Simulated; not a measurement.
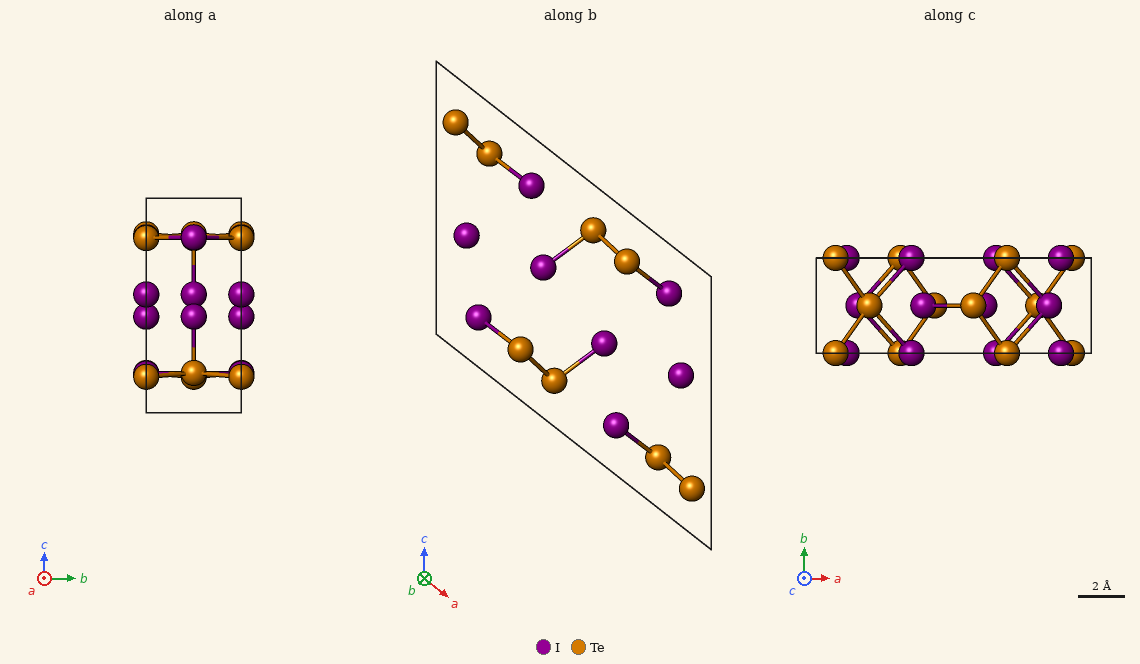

View along the a axis, along the b axis and along the c axis, drawn as a ball-and-stick model. One conventional unit cell is framed, with atoms on its boundary repeated.

Bonding distances used: I–Te up to 3.21 Å, Te–Te up to 3.20 Å (cut-off distances).

Question: Formula?

Answer: TeI. The cell holds 8 Te, 8 I, counting shared atoms by their share.

Question: Name the space group.

Answer: C2/m (No. 12), with I on 4i, Te on 4i, I on 4i and Te on 4i.

Question: What extended units do the bonds make?

Answer: The bonds build TeI chains along [010].

The model is a structure as deposited in the Crystallography Open Database, scaled to 102.2 % of the listed volume; its atoms and cell weren't optimised. It went into a calculation with the program.

Run time: the run behind this (8 atoms in its input) took 2.9 min (wall time) on one thread (processor not recorded). The program was a development build.
